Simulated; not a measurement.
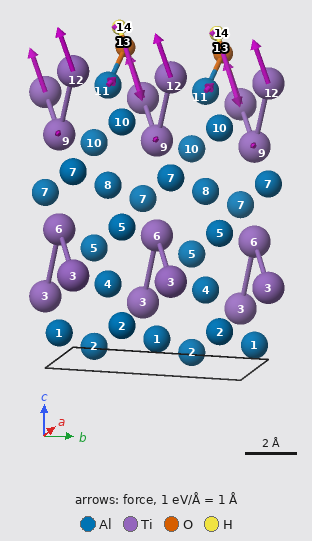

Starting geometry of a slab of composition Ti₄Al₈HO (cut from the Cmmm phase) with the computed forces as purple arrows. Style: ball-and-stick. Shown: the 1 × 2 repeat of the cell, outlined in the plane, without the vacuum, from a free direction.

Case: OH put at a bridge Ti-Al site. The slab is the (0 1 0) face of TiAl2 with OH on it. 6 atoms are held fixed.

These are results of DFT PBE, scalar-relativistic, plane waves, PAW, not measurements. Settings: plane-wave cutoff 420 eV; k-point mesh 7 × 7 × 1; occupations gaussian; smearing width 0.1 eV; no spin polarisation; dipole correction; atoms relaxed in a fixed cell; force threshold 0.03 eV/Å; at most 70 steps.

### What follows when this structure is relaxed?

It isn't relaxed: the largest force vector, on O13, is 2.27 eV/Å. The final displacements follow the starting forces only in part (cosine between the two patterns 0.36). The largest move is that of H14, 0.78 Å at 39° to the normal (−c side). Largest moves by element: H 0.78 Å, O 0.41 Å, Ti 0.10 Å, Al 0.10 Å. The lattice vectors keep their values. Among the contacts that change: Al11–O13 2.282 → 1.985 Å, Ti12–O13 2.267 → 2.050 Å, Al10–Ti12 2.778 → 2.871 Å, Ti9–Ti12 2.901 → 2.991 Å. Bond angles that change, for instance: Al11–O13–H14 145.3° → 112.1°, Ti12–O13–H14 127.6° → 116.4°, Al11–O13–Ti12 76.2° → 86.4°. Over 6 accepted moves (7 points after the start) the energy falls by 0.613 eV per cell of the calculation. The largest force component goes from 2.2 to 0.019 eV/Å. 1 step only repeated the SCF at the same geometry.

Limits of the set-up: the cell has an odd number of electrons but was run without spin polarisation; the periodic images lie only 3.9 Å apart, so the values are limited by the cell's size.

Run time: the PBE relaxation behind this (14 atoms in its input) needed 2 min of wall time on 4 threads of Intel Xeon Platinum 8375C (Ice Lake), with a peak memory of 1.2 GiB. The command was `dft run input.yaml --threads 4 --pin off --max-ram 10240MiB --backend cpu --events-out ev --progress --plain --runs-dir out`. The host was shared, so the time is rough. The program was a development build.
